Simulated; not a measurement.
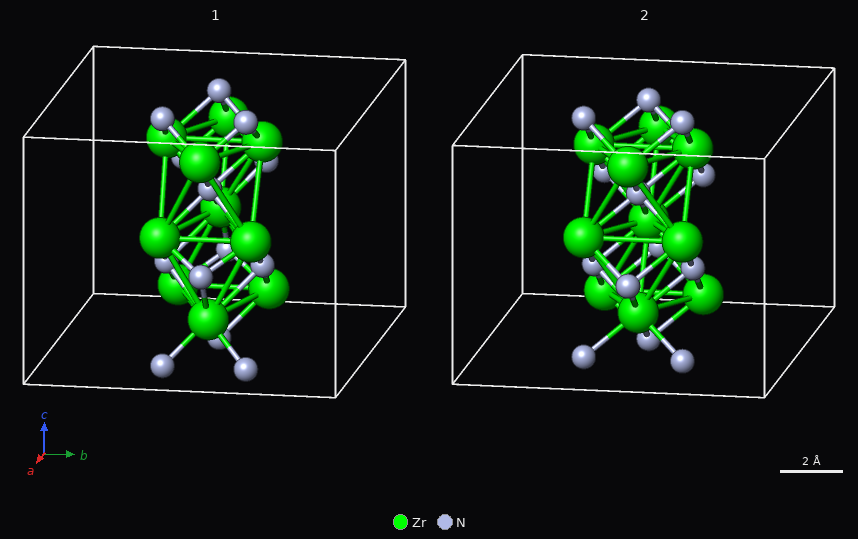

Two geometries of a wire of composition ZrN, drawn at one scale. One is the start of a relaxation, the other its converged end. Style: ball-and-stick. Shown: the cell of the calculation, with the vacuum cut short, slightly off an axis.

All numbers below come from DFT PBE, scalar-relativistic, plane waves, PAW. (plane-wave cutoff 420 eV; k-point mesh 1 × 1 × 7; occupations gaussian; smearing width 0.05 eV; no spin polarisation; cell relaxed at fixed a, b, alpha, beta, gamma; force threshold 0.02 eV/Å; at most 45 steps)

**Which one is relaxed?**

Structure 1 is the relaxed one. Case: wire along [1 1 1], 20 atoms a period. The energy falls by 7.896 eV per cell of the calculation in 11 accepted moves (13 points after the start). The largest force component goes from 3.5 to 0.014 eV/Å. At 2 points the geometry stayed and the basis and grid were re-selected for the new cell (energy shift of 27.4 meV per cell of the calculation at most each time). The largest moves relative to the centre of the atoms, 0.38 Å, are those of N atoms. By element the largest moves are N 0.38 Å, Zr 0.34 Å. Along the periodic axis the drawn cell goes c 7.958 → 8.234 Å (+3.5 %). Some distances before and after: Zr–Zr 3.249 → 3.914 Å, N–Zr 2.297 → 1.981 Å, N–Zr 2.297 → 2.003 Å, Zr–Zr 3.249 → 2.992 Å. Among the angles between lasting bonds that change: Zr–N–Zr 90.0° → 102.1°, Zr–N–Zr 90.0° → 99.2°, Zr–N–Zr 180.0° → 172.3°.

Run time: the PBE cell relaxation behind this (20 atoms in its input) needed 4.4 min on 4 threads of Arm Neoverse V2, with a peak memory of 3.4 GiB. The command was `dft run input.yaml --threads 4 --pin off --max-ram 11264MiB --backend cpu --events-out ev --progress --plain --runs-dir out`. The host was shared, so the time is rough. The program was a development build.
